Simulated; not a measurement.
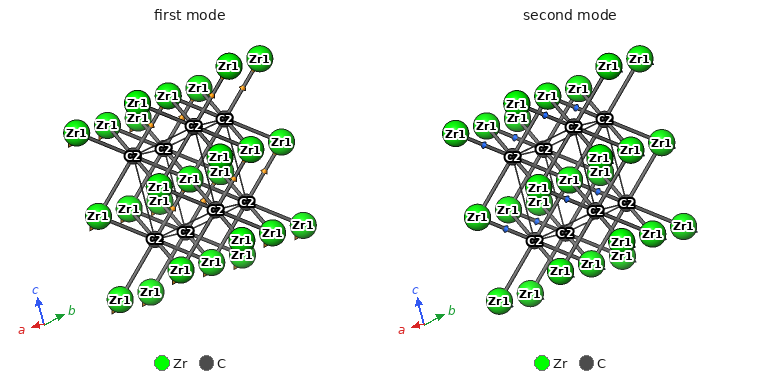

The system is ZrC (Fm-3m, No. 225; 2 atoms in the cell); the picture shows the reference structure; its two panels give the patterns of the first and the second mode as arrows. 
- The energy is mapped over two normal modes frozen in (zone-centre modes of the 2-atom cell of this scan).
- First axis: amplitude of mode 4 (450 cm⁻¹), largest displacement. Second axis: amplitude of mode 5 (450 cm⁻¹), largest displacement.
- Nothing is relaxed (the cell and all other modes fixed).
- Grid: 7 × 7 points; 10 points were computed and 39 follow by symmetry.
- Points are written as (first, second).
- All energies are given in meV per cell relative to the lowest grid point.
- 4 points of the grid have a gap on the k-mesh.
- These are results of DFT LDA, scalar-relativistic, plane waves, PAW, not measurements. Settings: cutoff 520 eV, k-mesh 16×16×16, gaussian smearing 0.15 eV, no spin polarisation.

Its coordinates:

```
CELL_PARAMETERS angstrom
0.00000 2.32073 2.32073
2.32073 0.00000 2.32073
2.32073 2.32073 0.00000
ATOMIC_POSITIONS crystal
Zr 0.50000 0.50000 0.50000
C 0.00000 0.00000 0.00000
```

The input of one point:

```yaml
crystal:
  lattice:
    - [0.0, 2.3207286109, 2.3207286109]
    - [2.3207286109, 0.0, 2.3207286109]
    - [2.3207286109, 2.3207286109, 0.0]
  atoms:
    - { symbol: Zr, position: [0.5, 0.5, 0.5] }
    - { symbol: C, position: [0.0, 0.0, 0.0] }
basis:
  ecutwfc: 520.0
kpoints:
  mp_grid: { grid: [16, 16, 16] }
hamiltonian:
  xc: lda
scf:
  occupations: { method: gaussian, width: 0.15 }
output:
  forces: true
  stress: true
  eigenvalues: true
  write_density: true
  write_potential: true
  elf: true
  volumetric_format: npy
```

Range: amplitude of mode 4 (450 cm⁻¹), largest displacement from −0.172 to 0.172 Å; amplitude of mode 5 (450 cm⁻¹), largest displacement from −0.172 to 0.172 Å.

Q: Predict the map.

A: The lowest grid point is at (0.000 Å, 0.000 Å). It is the only kind of minimum in the scanned range. The highest grid point, (−0.172 Å, −0.172 Å), lies 288 meV above the lowest.

```tsv
second ↓, first →	−0.172	−0.115	−0.057	0.000	0.057	0.115	0.172
0.172	288	209	166	153	166	209	288
0.115	209	126	80	65	80	126	209
0.057	166	80	32	16	32	80	166
0.000	153	65	16	0	16	65	153
−0.057	166	80	32	16	32	80	166
−0.115	209	126	80	65	80	126	209
−0.172	288	209	166	153	166	209	288
```

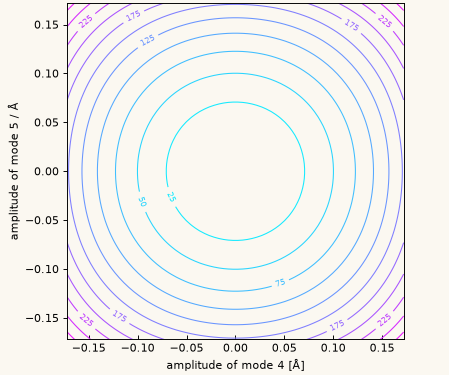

In the figure: contour lines labelled in meV. Between grid points the surface is interpolated.

Each point was launched as `dft run input.yaml --threads 1 --pin off --max-ram 2048MiB --backend cpu --events-out ev --progress --plain --runs-dir out`. The whole map (10 points run) took 5.8 min on 1 thread of Arm Neoverse N1 (shared host).
